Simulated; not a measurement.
```xyz
2
Lattice="3.3113 0.0000 0.0000 0.0000 3.3113 0.0000 0.0000 0.0000 3.3113" Properties=species:S:1:pos:R:3 pbc="T T T"
Ag    0.0000    0.0000    0.0000
Ag    1.6557    1.6557    1.6557
```

Space group Im-3m; the calculation finds a residual pressure of about −7 GPa at this fixed cell. This isn't the usual form at ambient conditions. The cell comes from a database of computed structures, not from a measurement.

Method: DFT PBEsol, scalar-relativistic, plane waves, PAW.

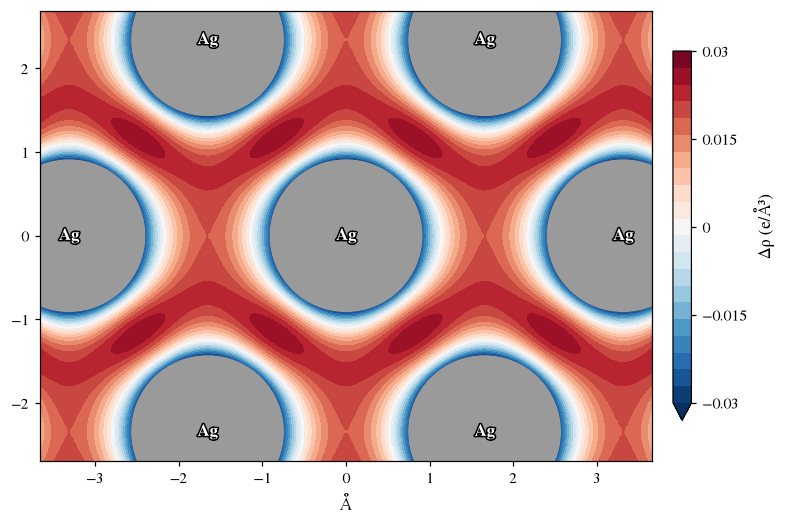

Ag. Bonding charge density, ρ(crystal) − Σ ρ(neutral atoms): a map on the (110) plane of the conventional cell, with grey discs over the atomic cores. Cores are masked to 0.9 Å (Ag).

The plotted fields are those of the smooth pseudo-waves, so they aren't physical inside the PAW spheres.

Question: Where does charge go when the atoms form this crystal?

Answer: Ag–Ag (2.87 Å): Δρ is +0.03 e/Å³ at the midpoint.
- Over the whole cell, outside the masked cores, the largest gain, 0.03 e/Å³, lies 1.4 Å from a silver nucleus, and the largest loss lies at the edge of the masked core of Ag.
- The rearranged charge, half the integral of |Δρ|, is about 0.21 e an atom.

The run behind this needed 8.4 s of wall time on one thread of Arm Neoverse N1, with a peak memory of 0.32 GiB. The command was `dft run input.yaml --threads 1 --pin off --max-ram 2560MiB --backend cpu --events-out ev --progress --plain --runs-dir out`. The host was shared, and the program was a development build.
